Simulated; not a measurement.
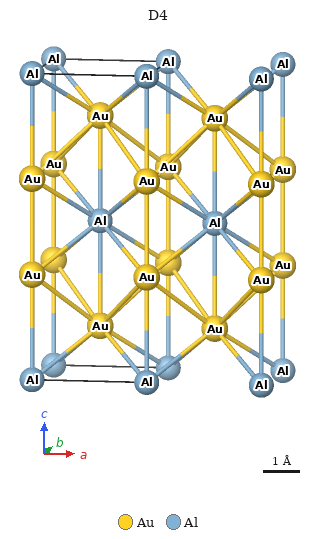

Solid AlAu₂ (set up in I4/mmm), relaxed (cell and atoms) with several dispersion corrections. The picture shows the result with D4. The picture is a ball-and-stick view of the conventional cell (2 times the calculation's cell), repeated 2 × 1 × 1 with one cell outlined, seen slightly off an axis. Lengths and directions refer to the drawn axes.

Computed with an electronic-structure code: PBEsol, built-in PAW. Set-up: plane-wave cutoff 420 eV; k-point mesh 11 × 11 × 11; occupations fermi-dirac; smearing width 0.05 eV; no spin polarisation; cell and atoms relaxed; force threshold 0.01 eV/Å.

```csv
dispersion correction,volume (Å³/atom),a (Å),c (Å)
D4,15.823,3.298,8.730
none,16.136,3.325,8.755
D3(BJ),?,?,?
D3(BJ)-ATM,15.720,3.290,8.716
```

> Fill in the missing row.

With D3(BJ) the volume is the smallest of the series, below D3(BJ)-ATM (15.720). The calculation gives 15.588 Å³/atom (a = 3.279 Å, c = 8.701 Å). In order of volume: D3(BJ) < D3(BJ)-ATM < D4 < none; the spread is 3.5 %.

Timing: 4 timed runs behind this (inputs of 3 atoms) needed 83 s to 3 min of wall time each, on 2 threads of Intel Xeon at 2.5 GHz (Skylake/Cascade Lake). The hosts were shared with other jobs. The program was a development build.
